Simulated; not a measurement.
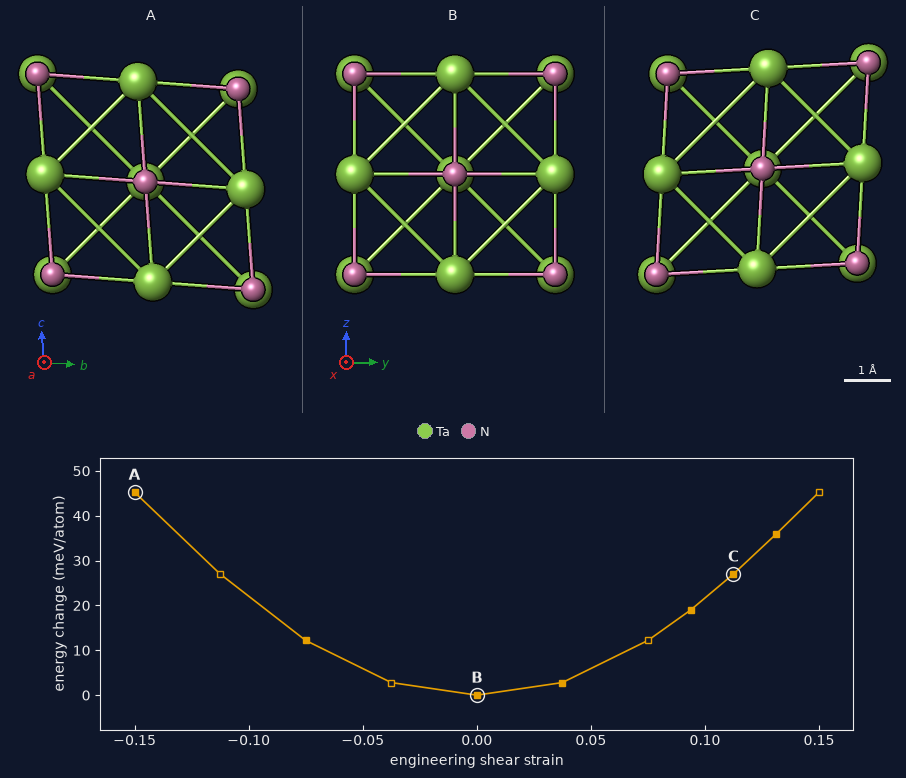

A scan of a crystal of TaN (Fm-3m): the cell is strained in shear in the yz plane, with the atoms kept at their fractional coordinates. x, y and z are the Cartesian axes of the input. The lettered frames are marked on the plot. Hollow markers are points alike by symmetry, not computed again. Style: ball-and-stick. Shown: the conventional cell (4 times the calculation's cell), along the a axis. Lengths and directions refer to the drawn axes.

Computed with DFT PBEsol, scalar-relativistic, plane waves, PAW. Settings: plane-wave cutoff 420 eV; k-point mesh 24 × 24 × 24; occupations gaussian; smearing width 0.15 eV; no spin polarisation. Energies (free energies at the smearing named) are counted from the relaxed crystal.

Question: Describe the profile.

Answer: Of the computed points the lowest is at the strain 0.00, 0.0 meV/atom. The end points stand at 45.2 meV/atom (−0.15) and 45.2 meV/atom (0.15). The distortion takes the space group from Fm-3m to Immm. At the strain −0.15 the cell of the drawing goes b 4.376 → 4.388 Å, c 4.376 → 4.388 Å, α 90.0° → 98.6°.

The computed points:

```tsv
engineering shear strain	energy change (meV/atom)
−0.1500	45.2
−0.1125	27.0
−0.0750	12.2
−0.0375	2.8
0.0000	0.0
0.0375	2.8
0.0750	12.2
0.0937	19.0
0.1125	27.0
0.1312	35.9
0.1500	45.2
```

Points that are alike by symmetry were computed once.

Time and hardware: 7 of the runs behind this (PBEsol single point; inputs of 2 atoms) took 14 to 47 s of wall time each (median 45 s), on one thread of Arm Neoverse V1. Launch command: `dft run input.yaml --threads 1 --pin off --max-ram 2560MiB --backend cpu --events-out ev --progress --plain --runs-dir out`. The hosts were shared with other jobs. The program was a development build.
